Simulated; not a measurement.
**Two runs on Mo₂N**

System: Mo₂N (R-3m, 3 atoms in the cell).
Method of the first run: DFT r2SCAN, scalar-relativistic, plane waves, PAW, no spin polarisation.

The structure derives from a Materials Project entry. Text and figures count atoms from 1; the logs count them from 0 in places.

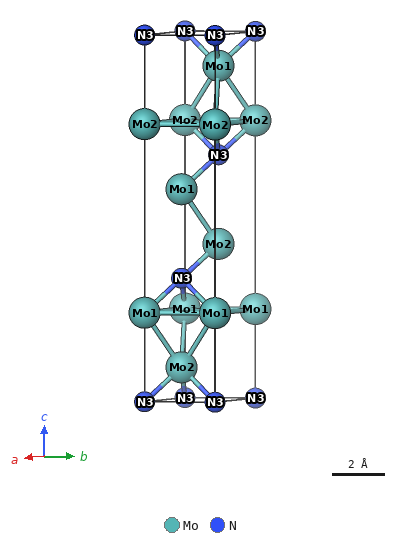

Fig. 1: The structure as given in the input (ball-and-stick view of the cell 3 times as large as that of the calculation, set on its symmetry axes, seen at an oblique angle; atoms are numbered from 1 in the order of the input). An atom can appear more than once, as a periodic image. Near neighbours in the periodic cell (some may lie outside the picture): Mo has 9 Mo at 2.68 to 2.74 Å and 3 N at 2.04 Å; N has 6 Mo at 2.04 Å.

### Input file, the first run
```yaml
crystal:
  lattice:
    - [1.3682709398, 0.7899715954, 4.7412922757]
    - [-1.3682709398, 0.7899715954, 4.7412922757]
    - [0.0, -1.5799431908, 4.7412922757]
  atoms:
    - { symbol: Mo, position: [0.2428328877, 0.2428328877, 0.2428328877] }
    - { symbol: Mo, position: [0.7571671123, 0.7571671123, 0.7571671123] }
    - { symbol: "N", position: [0.0, 0.0, 0.0] }
basis:
  ecutwfc: 500
kpoints:
  mp_grid: { grid: [18, 18, 18] }
hamiltonian:
  xc: r2scan
scf:
  occupations: { method: gaussian, width: 0.15 }
output:
  forces: true
  stress: true
  eigenvalues: true
```

Launched with:
```bash
dft run input.yaml --threads 2 --pin off --max-ram 5120MiB --backend cpu --events-out ev --progress --plain --runs-dir out
```

Hardware: 2 threads of Arm Neoverse V2, 24 GiB of memory available, shared host.

### Output, shortened to warnings, some set-up lines, iterations and results (the first run)
```
Basis set: ecut = 500 eV, 767 PW (Γ), FFT grids on a1−a3, a2−a3, a3, exchange–correlation on 80×80×160 points (64 copies of the dense FFT grid, shifted against one another)
Symmetry: 12 space group operations
k-points: 580 of 5832
Initial density: superposition of atomic densities (neutral atoms: chi_scale 0, normalization atom), corrected by the library's trained network
[...]
SCF iter   1: F=—  HF=-10319.846846 eV  |F-HF|=—  |Δ(HF+E_count)|=         —  Δρ=1.55e-2  dr2=4.72e-2  dr2_τ=1.95e-1  ethr=1.77e-3  ⟨swp⟩=5.1  Hψ=56409  notcnv=0
SCF iter   2: F=—  HF=-10319.935842 eV  |F-HF|=—  |Δ(HF+E_count)|=   8.90e-2  Δρ=8.92e-3  dr2=1.27e-2  dr2_τ=1.82e-3  ethr=1.43e-4  ⟨swp⟩=2.6  Hψ=24707  notcnv=0
SCF iter   3: F=—  HF=-10319.939024 eV  |F-HF|=—  |Δ(HF+E_count)|=   3.18e-3  Δρ=3.94e-3  dr2=3.59e-3  dr2_τ=3.05e-4  ethr=3.85e-5  ⟨swp⟩=2.7  Hψ=17572  notcnv=0
SCF iter   4: F=—  HF=-10319.939826 eV  |F-HF|=—  |Δ(HF+E_count)|=   8.02e-4  Δρ=7.13e-4  dr2=3.05e-4  dr2_τ=9.82e-6  ethr=1.09e-5  ⟨swp⟩=2.1  Hψ=16886  notcnv=0
SCF iter   5: F=—  HF=-10319.939806 eV  |F-HF|=—  |Δ(HF+E_count)|=   2.06e-5  Δρ=1.55e-4  dr2=7.89e-6  dr2_τ=4.93e-7  ethr=9.24e-7  ⟨swp⟩=2.0  Hψ=16219  notcnv=0
SCF iter   6: F=—  HF=-10319.939806 eV  |F-HF|=—  |Δ(HF+E_count)|=   5.57e-7  Δρ=3.65e-5  dr2=4.46e-7  dr2_τ=3.32e-8  ethr=2.39e-8  ⟨swp⟩=2.2  Hψ=18309  notcnv=0  defer=4
SCF iter   7: F=-10319.939806 eV  HF=-10319.939806 eV  |F-HF|=1.94e-9  |Δ(HF+E_count)|=   1.31e-7  Δρ=6.96e-6  dr2=1.23e-8  dr2_τ=8.97e-10  ethr=3.03e-10  ⟨swp⟩=6.6  Hψ=54473 …
SCF 1 converged in 7 iterations: F = -10319.939806 eV  dr2 = 1.23e-8
SCF converged after 7 iterations
Free energy (F): -10319.939806 eV
Harris-Foulkes:  -10319.939806 eV  (|F-HF|=1.94e-9)
Internal energy: -10319.923258 eV  (E = F + TS)
E sigma→0 (E₀):  -10319.931532 eV
Entropy (-TS):   -0.016549 eV (-5.516 meV/atom)
Fermi energy:    24.790757 eV
--- Per-component energies (eV) ---
  E_band       = 18.281098
  E_kinetic    = 1035.919767
  E_local      = -1429.457496  (includes V_loc(G=0)·N_el)
  E_nonlocal   = 332.543445
  E_hartree    = 479.497479
  E_xc         = -423.818462
  E_vxc        = -607.210616  (∫ρ·V_xc dr)
  E_paw        = -6565.545057  (= ΣΔE_a)
  E_vpaw       = -311.539688  (= ΣTr[D̂ρ^β])
  E_aug_tail   = 0.000045  (compensation charges beyond the density's cutoff)
  E_vtau       = 39.029905  (kinetic-family band-sum trace: ∫τ·v_τ [+ j·A + Jᵃ·Aᵃ] dr)
  E_ewald      = -3748.591007
  E_core_change = -0.471972  (= ΣΔE_core)
  E_smearing   = -0.016549  (= −TS)
  E_closure    = 0.000000  (closes the sum)
  Σ components = -10319.939806   (vs F -10319.939806, Δ=0.00e0)
--- Forces (eV/Å), atoms counted from 1 ---
  atom   1  Mo     0.00000000     0.00000000    -0.98989332
  atom   2  Mo     0.00000000    -0.00000000     0.98989332
  atom   3  N     -0.00000000    -0.00000000    -0.00000000
  max |Σ_I F_I| component: 2.22e-16 eV/Å
--- Stress (GPa, compression-positive) ---
       70.282937       0.000000      -0.000000
        0.000000      70.282937       0.000000
        0.000000       0.000000      71.877032
  P = ⅓ Tr σ = 70.8143 GPa (708.143 kbar)
```

For the second run the input was changed thus:
```diff
-    - [1.3682709398, 0.7899715954, 4.7412922757]
-    - [-1.3682709398, 0.7899715954, 4.7412922757]
-    - [0.0, -1.5799431908, 4.7412922757]
+    - [1.4042780698, 0.8107603216, 5.2403756731]
+    - [-1.4042780698, 0.8107603216, 5.2403756731]
+    - [0.0, -1.6215206432, 5.2403756731]
```

How does the second run compare with the first run?

With the same functional and potentials, the second run lies 286.5 meV per atom lower. The pressure goes from 70.81 to 0.82 GPa. The largest force goes from 0.990 to 0.150 eV/Å. The volume per atom goes from 10.25 to 11.93 Å³. The number of SCF iterations is the same. The plane waves at Γ go from 767 to 907.

### Output, shortened to warnings, some set-up lines, iterations and results (the second run)
```
Basis set: ecut = 500 eV, 907 PW (Γ), FFT grids on a1−a3, a2−a3, a3, exchange–correlation on 96×96×180 points (64 copies of the dense FFT grid, shifted against one another)
Symmetry: 12 space group operations
k-points: 580 of 5832
Initial density: superposition of atomic densities (neutral atoms: chi_scale 0, normalization atom), corrected by the library's trained network
[...]
SCF iter   1: F=—  HF=-10320.725075 eV  |F-HF|=—  |Δ(HF+E_count)|=         —  Δρ=1.40e-2  dr2=3.43e-2  dr2_τ=1.31e-1  ethr=1.77e-3  ⟨swp⟩=5.0  Hψ=53172  notcnv=0
SCF iter   2: F=—  HF=-10320.795430 eV  |F-HF|=—  |Δ(HF+E_count)|=   7.04e-2  Δρ=8.87e-3  dr2=1.43e-2  dr2_τ=9.05e-4  ethr=1.04e-4  ⟨swp⟩=2.4  Hψ=24238  notcnv=0
SCF iter   3: F=—  HF=-10320.800036 eV  |F-HF|=—  |Δ(HF+E_count)|=   4.61e-3  Δρ=3.56e-3  dr2=6.32e-3  dr2_τ=1.19e-3  ethr=4.32e-5  ⟨swp⟩=2.1  Hψ=17865  notcnv=0
SCF iter   4: F=—  HF=-10320.799406 eV  |F-HF|=—  |Δ(HF+E_count)|=   6.30e-4  Δρ=9.45e-4  dr2=7.34e-4  dr2_τ=1.88e-5  ethr=1.92e-5  ⟨swp⟩=2.0  Hψ=14019  notcnv=0
SCF iter   5: F=—  HF=-10320.799347 eV  |F-HF|=—  |Δ(HF+E_count)|=   5.90e-5  Δρ=3.51e-4  dr2=4.53e-5  dr2_τ=2.54e-6  ethr=2.23e-6  ⟨swp⟩=2.0  Hψ=15816  notcnv=0
SCF iter   6: F=—  HF=-10320.799345 eV  |F-HF|=—  |Δ(HF+E_count)|=   1.72e-6  Δρ=5.48e-5  dr2=1.49e-6  dr2_τ=3.70e-8  ethr=1.37e-7  ⟨swp⟩=2.0  Hψ=17150  notcnv=0  defer=11
SCF iter   7: F=-10320.799346 eV  HF=-10320.799346 eV  |F-HF|=1.66e-9  |Δ(HF+E_count)|=   4.44e-7  Δρ=1.33e-5  dr2=6.57e-8  dr2_τ=2.81e-9  ethr=3.03e-10  ⟨swp⟩=3.5  Hψ=51783  …
SCF 1 converged in 7 iterations: F = -10320.799346 eV  dr2 = 6.57e-8
SCF converged after 7 iterations
Free energy (F): -10320.799346 eV
Harris-Foulkes:  -10320.799346 eV  (|F-HF|=1.66e-9)
Internal energy: -10320.778518 eV  (E = F + TS)
E sigma→0 (E₀):  -10320.788932 eV
Entropy (-TS):   -0.020828 eV (-6.943 meV/atom)
Fermi energy:    20.905236 eV
--- Per-component energies (eV) ---
  E_band       = -101.580957
  E_kinetic    = 1013.598422
  E_local      = -1664.166580  (includes V_loc(G=0)·N_el)
  E_nonlocal   = 329.162336
  E_hartree    = 543.432062
  E_xc         = -417.448727
  E_vxc        = -597.567890  (∫ρ·V_xc dr)
  E_paw        = -6562.848348  (= ΣΔE_a)
  E_vpaw       = -307.897027  (= ΣTr[D̂ρ^β])
  E_aug_tail   = 0.000017  (compensation charges beyond the density's cutoff)
  E_vtau       = 38.426572  (kinetic-family band-sum trace: ∫τ·v_τ [+ j·A + Jᵃ·Aᵃ] dr)
  E_ewald      = -3562.035727
  E_core_change = -0.471972  (= ΣΔE_core)
  E_smearing   = -0.020828  (= −TS)
  E_closure    = 0.000000  (closes the sum)
  Σ components = -10320.799346   (vs F -10320.799346, Δ=0.00e0)
--- Forces (eV/Å), atoms counted from 1 ---
  atom   1  Mo    -0.00000000     0.00000000     0.15013341
  atom   2  Mo     0.00000000    -0.00000000    -0.15013341
  atom   3  N      0.00000000     0.00000000     0.00000000
  max |Σ_I F_I| component: 5.78e-19 eV/Å
--- Stress (GPa, compression-positive) ---
        8.281845       0.000000       0.000000
        0.000000       8.281845       0.000000
        0.000000       0.000000     -14.105880
  P = ⅓ Tr σ = 0.8193 GPa (8.193 kbar)
```

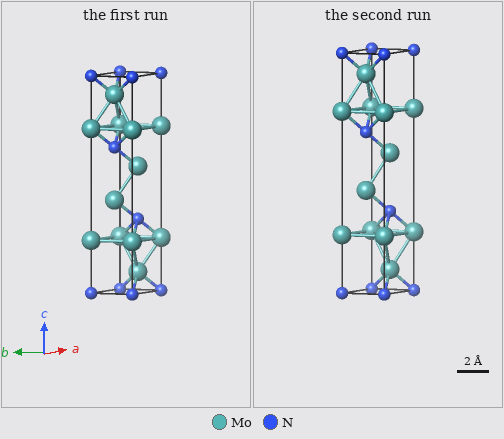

Fig. 2: The two input geometries at one scale (ball-and-stick view of the cell 3 times as large as that of the calculation, set on its symmetry axes, seen at an oblique angle). No atom moves by more than 0.005 Å relative to the cell. Cell: a = b 2.737 → 2.809 Å (+2.6 %), c 14.224 → 15.721 Å (+10.5 %). Volume +16.4 %. Among the contacts that change: Mo–Mo 2.682 → 2.892 Å, Mo–N 2.038 → 2.157 Å, Mo–Mo 2.737 → 2.809 Å.

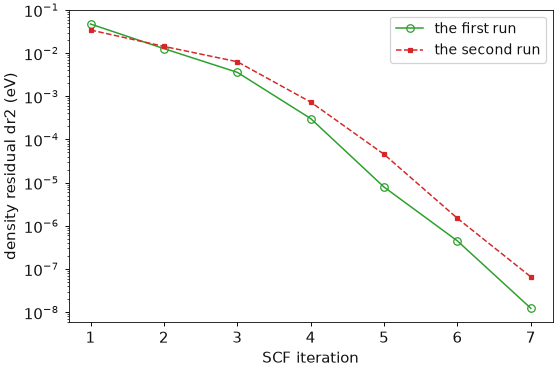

Fig. 3: Convergence of the two runs: density residual dr2 against the SCF iteration. The first run takes 7 iterations in all, and the second run takes 7.

### The two runs side by side

| quantity | the first run | the second run |
| --- | --- | --- |
| outcome | converged | converged |
| free energy per atom (eV) | −3439.9799 | −3440.2664 |
| energy per atom, smearing taken to zero (eV) | −3439.9772 | −3440.2630 |
| gap on the mesh (eV) | 0.00 | 0.00 |
| pressure (GPa) | 70.81 | 0.82 |
| volume per atom (Å³) | 10.25 | 11.93 |
| largest force (eV/Å) | 0.990 | 0.150 |
| SCF iterations | 7 | 7 |
| irreducible k-points | 580 | 580 |
| plane waves at Γ | 767 | 907 |
| wall time (shared host) | 17 s | 20 s |

For both runs: The cell holds an odd number of electrons but the run has no spin polarisation. For the first run: The cell is under a pressure of 71 GPa at this level, so it is not at its volume of zero pressure.
